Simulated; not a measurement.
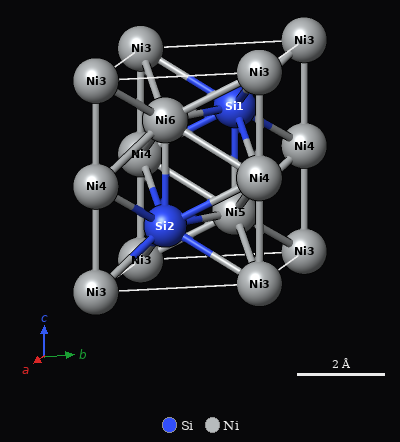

Figure 1. The structure (ball-and-stick view of the cell of the calculation, seen slightly off an axis; atoms are numbered from 1 in the order of the input).

**Run report: Ni2Si, band-structure calculation**

Ni2Si (P6₃/mmc, 6 atoms in the cell), computed with DFT PBEsol, scalar-relativistic, plane waves, PAW, no spin polarisation.

The structure derives from an entry of the Crystallography Open Database. Figures and captions count atoms from 1; the log counts them from 0 in places.

What the program printed:
```
scf.n_extra_bands = 15 over 40 filled bands (N_el = 80.0): the run solves 55 bands
Engine: dft, aarch64-unknown-linux-gnu
Pseudopotentials: kind: paw
Pseudopotential: Si, paw, valence charge 4, recommended cutoff 420 eV (normal), Si.paw
Pseudopotential: Ni, paw, valence charge 18, recommended cutoff 420 eV (normal), Ni.paw
Functional definition: PBEsol
  exchange = pbesol_x
  correlation = pbesol_c
Crystal: 6 atoms, lattice volume = 66.151 Å³
Basis set: ecut = 420 eV, 1289 PW (Γ), exchange–correlation on 54×54×72 points (8 copies of the dense FFT grid, shifted against one another)
Bands: 55, of which v1, the nominal top of the filled ones, is band 40 counted from 1 (39 counted from 0)
Symmetry: 24 space group operations
Space group: P63/mmc (ITA 194), of the structure as read, at distance tolerance 4.0e-5 Å
k-points: 95 of 1152
Non-local potential: Si, projectors of the file, l = 0: 2, l = 1: 2, l = 2: 2
Non-local potential: Ni, projectors of the file, l = 0: 3, l = 1: 2, l = 2: 3, l = 3: 1
PAW form: soft (Blöchl's): semilocal exchange-correlation on the pseudo side does not see the compensation charge
PAW frozen core: Si, regenerated for the run's functional, and the local potential with it (the file was generated under x = pbe(κ = 0.804, μ = 0.2195149727645171), c = pbe(β = 0.06672455060314922))
PAW frozen core: Ni, regenerated for the run's functional, and the local potential with it (the file was generated under x = pbe(κ = 0.804, μ = 0.2195149727645171), c = pbe(β = 0.06672455060314922))
PAW one-centre angular grid: Si, 110 points (default); XC on 64 Gauss nodes
PAW one-centre angular grid: Ni, 590 points (default); XC on 64 Gauss nodes
Initial density: superposition of atomic densities (neutral atoms: chi_scale 0, normalization atom), corrected by the library's trained network
Initial wavefunctions: pseudopotential atomic-orbital guess
Functional: x = pbesol(κ = 0.804, μ = 0.12345679012345678), c = pbesol(β = 0.046)
SCF iter   1: F=—  HF=-24466.318208 eV  |F-HF|=—  |Δ(HF+E_count)|=         —  Δρ=1.95e-2  dr2=1.34e-1  ethr=1.77e-3  ⟨swp⟩=5.2  Hψ=19743  notcnv=0  defer=300
preconditioner: auto → Kerker (q_TF=auto, 2.816 Å⁻¹)  [metal: Δε(μ)=0.005 eV  Ē_g=10.221 eV  σ=0.100 eV  W_gap=0.03  n_scr=22 (ndim 8)  ℏωp=31.6 eV  f_vac=0.000  D(μ)=3.75/eV (n_scr^D=34)]
SCF iter   2: F=—  HF=-24466.296598 eV  |F-HF|=—  |Δ(HF+E_count)|=   2.16e-2  Δρ=5.44e-3  dr2=1.15e-2  ethr=1.67e-4  ⟨swp⟩=2.9  Hψ=10248  notcnv=0  defer=745
SCF iter   3: F=—  HF=-24466.295034 eV  |F-HF|=—  |Δ(HF+E_count)|=   1.56e-3  Δρ=1.42e-3  dr2=1.04e-3  ethr=1.43e-5  ⟨swp⟩=1.3  Hψ=4913  notcnv=0  defer=745
SCF iter   4: F=—  HF=-24466.294755 eV  |F-HF|=—  |Δ(HF+E_count)|=   2.78e-4  Δρ=3.61e-4  dr2=8.83e-5  ethr=1.30e-6  ⟨swp⟩=2.0  Hψ=6348  notcnv=0  defer=745
SCF iter   5: F=—  HF=-24466.294746 eV  |F-HF|=—  |Δ(HF+E_count)|=   9.65e-6  Δρ=7.28e-5  dr2=5.43e-6  ethr=1.10e-7  ⟨swp⟩=2.0  Hψ=5835  notcnv=0  defer=745
SCF iter   6: F=—  HF=-24466.294745 eV  |F-HF|=—  |Δ(HF+E_count)|=   1.18e-6  Δρ=4.21e-5  dr2=7.76e-7  ethr=6.79e-9  ⟨swp⟩=2.0  Hψ=6825  notcnv=0  defer=745
SCF iter   7: F=-24466.294745 eV  HF=-24466.294745 eV  |F-HF|=3.74e-8  |Δ(HF+E_count)|=   7.79e-8  Δρ=9.94e-6  dr2=3.85e-8  ethr=1.25e-10  ⟨swp⟩=12.3  Hψ=39363  notcnv=0
SCF 1 converged in 7 iterations: F = -24466.294745 eV  dr2 = 3.85e-8
  greatest PAW one-centre occupation: 1.001 electrons in one spin orbital (limit 2), on the Ni atom at site 5 (counted from 0), in its partial waves of l = 1
NSCF: frozen V_eff on 129 k-points
NSCF: frozen V_eff on 259 k-points
SCF converged after 7 iterations
Free energy (F): -24466.294745 eV
Harris-Foulkes:  -24466.294745 eV  (|F-HF|=3.74e-8)
Internal energy: -24466.276475 eV  (E = F + TS)
E sigma→0 (E₀):  -24466.285610 eV
Entropy (-TS):   -0.018270 eV (-3.045 meV/atom)
Fermi energy:    16.852024 eV
--- Per-component energies (eV) ---
  E_band       = -1161.318741
  E_kinetic    = 1227.882479
  E_local      = -16001.478147  (includes V_loc(G=0)·N_el)
  E_nonlocal   = 2602.355886
  E_hartree    = 6831.730401
  E_xc         = -452.865683
  E_vxc        = -538.485195  (∫ρ·V_xc dr)
  E_paw        = -7386.078801  (= ΣΔE_a)
  E_vpaw       = -2115.070408  (= ΣTr[D̂ρ^β])
  E_aug_tail   = 0.001958  (compensation charges beyond the density's cutoff)
  E_ewald      = -11288.676845
  E_core_change = 0.852277  (= ΣΔE_core)
  E_smearing   = -0.018270  (= −TS)
  E_closure    = -0.000000  (closes the sum)
  Σ components = -24466.294745   (vs F -24466.294745, Δ=0.00e0)
--- Forces (eV/Å), atoms counted from 1 ---
  atom   1  Si     0.00000000     0.00000000    -0.00000000
  atom   2  Si    -0.00000000    -0.00000000     0.00000000
  atom   3  Ni     0.00000000    -0.00000000     0.00000000
  atom   4  Ni     0.00000000     0.00000000     0.00000000
  atom   5  Ni     0.00000000     0.00000000    -0.00000000
  atom   6  Ni    -0.00000000    -0.00000000     0.00000000
  max |Σ_I F_I| component: 4.63e-18 eV/Å
--- Stress (GPa, compression-positive) ---
       -7.858735      -0.000000       0.000000
       -0.000000      -7.858735       0.000000
        0.000000       0.000000      -7.571449
  P = ⅓ Tr σ = -7.7630 GPa (-77.630 kbar)
--- Band table (eV; the first three rows and the last of 95) ---
  k-point 0: bands = ["-86.3346", "-86.3339", "-86.0919", "-86.0812", "-46.9492", "-46.9492", "-46.9460", "-46.9460", "-46.8045", "-46.8015", "-46.7278", "-46.6287", "-46.6287", "-46.6226", "-46.6226", "-46.6102", "4.3190", "8.6697", "10.4395", "11.8513", "11.8513", "12.9705", "12.9705", "13.0640", "13.1890", "13.1890", "13.6864", "13.6864", "14.8932", "14.8932", "15.0273", "15.5131", "15.5131", "15.5206", "15.5206", "15.5970", "16.2457", "16.2457", "16.9729", "19.4243", "19.5568", "19.5568", "19.6428", "19.6428", "20.0421", "21.0145", "21.0145", "22.1833", "25.0624", "25.0624", "25.9629", "25.9629", "26.4419", "26.4419", "26.5993"]
  k-point 1: bands = ["-86.3346", "-86.3339", "-86.0914", "-86.0816", "-46.9490", "-46.9490", "-46.9461", "-46.9461", "-46.8045", "-46.8017", "-46.7233", "-46.6285", "-46.6285", "-46.6228", "-46.6228", "-46.6147", "4.4118", "8.2060", "10.8450", "11.8707", "11.8707", "12.8089", "12.8089", "13.0811", "13.3276", "13.3276", "13.6844", "13.6844", "14.9504", "14.9504", "14.9956", "15.5135", "15.5135", "15.5158", "15.5158", "15.6414", "16.1991", "16.1991", "17.1065", "19.4300", "19.6576", "19.6576", "19.6671", "19.6671", "19.8489", "20.9039", "20.9039", "22.3871", "24.1356", "24.1356", "26.1799", "26.7187", "26.7187", "26.9964", "26.9964"]
  k-point 2: bands = ["-86.3345", "-86.3340", "-86.0903", "-86.0827", "-46.9487", "-46.9487", "-46.9464", "-46.9464", "-46.8044", "-46.8022", "-46.7104", "-46.6279", "-46.6279", "-46.6274", "-46.6235", "-46.6235", "4.6879", "7.3614", "11.5284", "11.9298", "11.9298", "12.5757", "12.5757", "13.0898", "13.4923", "13.4923", "13.6811", "13.6811", "14.9392", "15.1073", "15.1073", "15.5048", "15.5048", "15.5153", "15.5153", "15.6134", "16.0656", "16.0656", "17.6290", "19.4824", "19.4919", "19.7428", "19.7428", "19.9584", "19.9584", "20.6401", "20.6401", "22.7103", "22.9996", "22.9996", "25.4025", "25.4693", "27.4700", "27.4700", "28.4187"]
  k-point 94: bands = ["-86.3340", "-86.3340", "-86.0867", "-86.0867", "-46.9498", "-46.9498", "-46.9482", "-46.9482", "-46.8060", "-46.8060", "-46.6673", "-46.6673", "-46.6285", "-46.6285", "-46.6201", "-46.6201", "8.1131", "8.1131", "10.2395", "10.2395", "11.0257", "11.0257", "13.0479", "13.0479", "13.7775", "13.7775", "14.0570", "14.0570", "14.3980", "14.3980", "14.6310", "14.6310", "15.2284", "15.2284", "15.5323", "15.5323", "15.5926", "15.5926", "15.7364", "15.7364", "16.6408", "16.6408", "22.1563", "22.1563", "22.8734", "22.8734", "24.5312", "24.5312", "25.3498", "25.3498", "25.6024", "25.6024", "25.7951", "25.7951", "33.2447"]
--- Löwdin populations: 6 sites ---
  site symbol       q [e]
     0     Si      4.4312
     1     Si      4.4312
     2     Ni     17.5466
     3     Ni     17.5466
     4     Ni     17.5824
     5     Ni     17.5824
  spilling = 0.010994 (of n_electrons = 80.000000)
--- Bader charges: 6 sites ---
  site symbol  charge [e]  shift [e]
     0     Si      0.5645     0.0040
     1     Si      0.5645     0.0040
     2     Ni     -0.0504     0.0014
     3     Ni     -0.0504     0.0014
     4     Ni     -0.5140     0.0026
     5     Ni     -0.5140     0.0026
  estimated error of the sums over rays = 9.5e-4 e
```

File bader_charges.tsv:
```
# site	symbol	x_ang	y_ang	z_ang	partial_charge_e	electrons	volume_ang3	relative_density_drop	shared_charge_e	partial_wave_shift_e
# quadrature_error_electrons = 9.5e-4
0	Si	0.0000	2.2586	3.7436	0.56449	13.43551	10.79	-	0.56449	0.00402
1	Si	1.9560	1.1293	1.2479	0.56446	13.43554	10.79	-	0.56446	0.00402
2	Ni	0.0000	0.0000	0.0000	-0.05045	28.05045	10.71	-	-0.05045	0.00138
3	Ni	0.0000	0.0000	2.4957	-0.05042	28.05042	10.71	-	-0.05042	0.00138
4	Ni	0.0000	2.2586	1.2479	-0.51404	28.51404	11.58	-	-0.51404	0.00264
5	Ni	1.9560	1.1293	3.7436	-0.51404	28.51404	11.58	-	-0.51404	0.00264
```

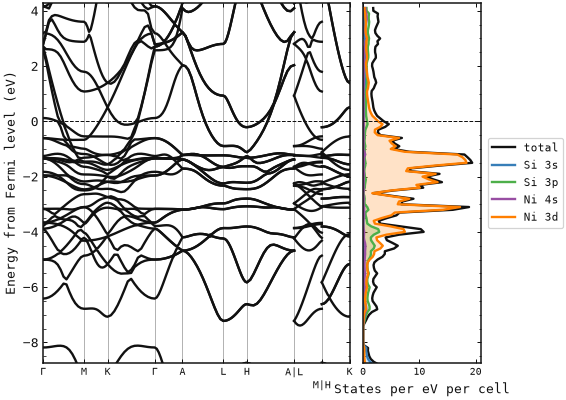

Figure 2. Band structure along Γ–M–K–Γ–A–L–H–A|L–M|H–K and density of states (projected on Löwdin-orthogonalised atomic shells), with energies from the Fermi level. Bands cross the Fermi level: a metal at this level of theory.

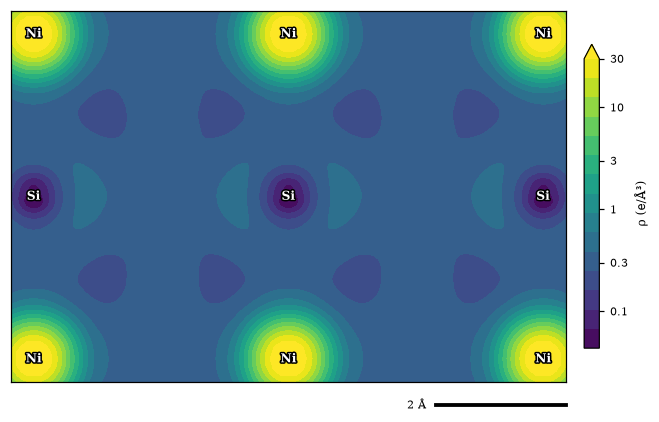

Figure 3. Valence electron density on the (010) plane of the conventional cell. Atoms in the plane: Si and Ni. Si–Ni (2.50 Å): ρ at the midpoint is about 0.34 e/Å³. Away from the nuclei the density in this plane falls to 0.22 e/Å³ at its lowest. In a PAW calculation such maps are meaningful between the atoms, not at the nuclei.

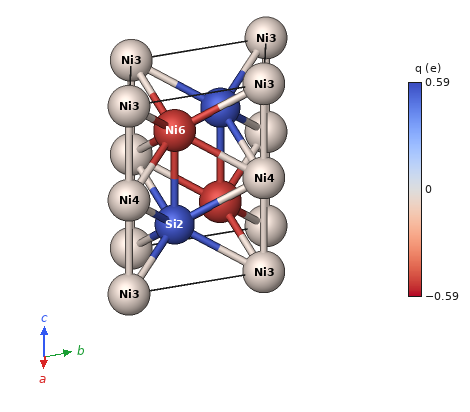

Figure 4. Bader charges, as the colour of each atom (ball-and-stick view of the cell of the calculation, seen at an oblique angle; atoms are numbered from 1 in the order of the input). By element: Si +0.56 and Ni −0.51 to −0.05 e.

This output came from the following input.

Input file:
```yaml
crystal:
  lattice:
    - [3.9119262937, 0.0, 0.0]
    - [-1.9559631469, 3.3878275481, 0.0]
    - [0.0, 0.0, 4.9914522299]
  atoms:
    - { symbol: Si, position: [0.3333333333, 0.6666666667, 0.75] }
    - { symbol: Si, position: [0.6666666667, 0.3333333333, 0.25] }
    - { symbol: Ni, position: [0.0, 0.0, 0.0] }
    - { symbol: Ni, position: [0.0, 0.0, 0.5] }
    - { symbol: Ni, position: [0.3333333333, 0.6666666667, 0.25] }
    - { symbol: Ni, position: [0.6666666667, 0.3333333333, 0.75] }
basis:
  ecutwfc: 420
kpoints:
  mp_grid: { grid: [12, 12, 8] }
  band_path:
    path:
      - [[0.0, 0.0, 0.0], [0.5, 0.0, 0.0], [0.33333333, 0.33333333, 0.0], [0.0, 0.0, 0.0], [0.0, 0.0, 0.5], [0.5, 0.0, 0.5], [0.33333333, 0.33333333, 0.5], [0.0, 0.0, 0.5]]
      - [[0.5, 0.0, 0.5], [0.5, 0.0, 0.0]]
      - [[0.33333333, 0.33333333, 0.5], [0.33333333, 0.33333333, 0.0]]
    npoints: 14
hamiltonian:
  xc: pbesol
scf:
  occupations: { method: gaussian, width: 0.1 }
  n_extra_bands: 15
output:
  forces: true
  stress: true
  eigenvalues: true
  populations: true
  dos: { projected: true, de: 0.02, nscf_kmesh: { grid: [18, 18, 12] } }
  bader: true
  write_density: true
  write_potential: true
  elf: true
  volumetric_format: npy
```

Launched with:
```bash
dft run input.yaml --threads 2 --pin off --max-ram 5120MiB --backend cpu --events-out ev --progress --plain --runs-dir out
```

Summary:

```csv
quantity,value
outcome,converged
space group (tolerance 0.01 Å),P6₃/mmc (194)
electrons treated,80
free energy,−24466.2947 eV
Fermi energy,16.852 eV
gap on the k-point mesh,none (metallic)
pressure,−7.76 GPa
largest force (length of the vector),under 0.001 eV/Å
hardware,"2 threads of Arm Neoverse V1, 24 GiB of memory available, shared host"
wall time,69 s (CPU time 2.3 min)
peak memory,0.74 GiB
```

Remarks:

The run has no spin polarisation, so a magnetic state may lie lower. The cell is under a tension of 7.8 GPa at this level, so it is not at its volume of zero pressure.
